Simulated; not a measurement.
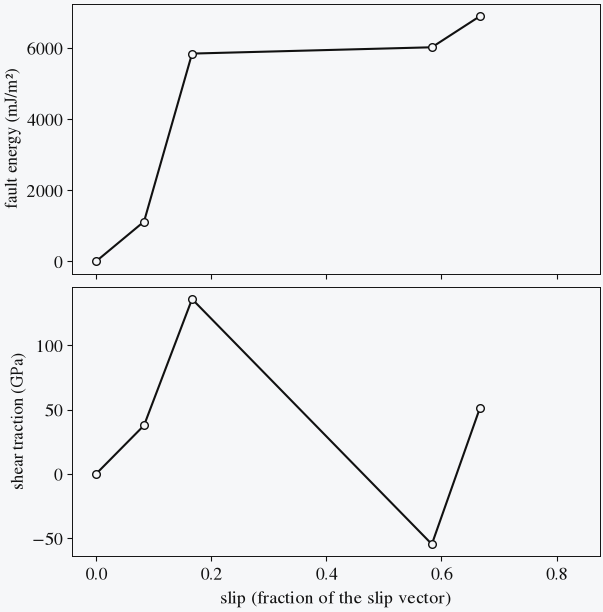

The figure shows the fault energy and shear traction against slip for TiAl₃, space group I4/mmm (No. 139).

Starting cell:
```xyz
12
Lattice="-1.9078 1.9078 -4.2770 -3.8155 0.0000 0.0000 1.9078 9.5389 4.2770" Properties=species:S:1:pos:R:3 pbc="T T T"
Ti    1.6693    8.3465    3.7424
Ti   -0.2385    2.6232   -0.5346
Ti   -0.2385    6.4387   -0.5346
Al   -2.1462    0.7154   -0.5346
Al   -2.1462    4.5310   -0.5346
Al   -2.1462    8.3465   -0.5346
Al   -2.1462    2.6232   -2.6731
Al   -0.2385    4.5310    1.6039
Al   -0.2385    8.3465    1.6039
Al   -2.1462   10.2543    1.6039
Al   -4.0540    4.5310   -2.6731
Al   -2.1462    6.4387    1.6039
```

Computed with an electronic-structure code: rigid slide of a crystal across a plane by tilting cell vector c, one fault a cell, unrelaxed, by plane-wave density functional theory with PAW datasets, free energies less that of the undisturbed cell; scalar-relativistic. Level: PBEsol, no spin polarisation.

```
          setting                                       value
      wave cutoff                                      420 eV
           k mesh                                     10×13×5
      occupations                                    Gaussian
   smearing width                                     0.15 eV
          k shift                      (0, 0, 0) (mesh steps)
            start                                     relaxed
height of the cut               0 (fraction of cell vector c)
      slip vector  (1, 1) (multiples of cell vectors a and b)
```

The points at slip 0.7500 and 0.8333 are left out of the plot. What values does the calculation give there?

```
slip (fraction of the slip vector)  fault energy (mJ/m²)  shear traction (GPa)
                            0.7500                8766.3                    -9
                            0.8333                5604.9                   -80
```

Keep in mind: atoms far too close at some points of the scan.

Run times: 7 of the runs behind this (PBEsol single point; inputs of 12 atoms) took 29 to 52 s of wall time each (median 45 s), on 2 threads of AMD EPYC 9R45 (Zen 5). Launch command: `dft run input.yaml --threads 2 --pin off --max-ram 5120MiB --backend cpu --events-out ev --progress --plain --runs-dir out`. The hosts were shared, and the program was a development build.
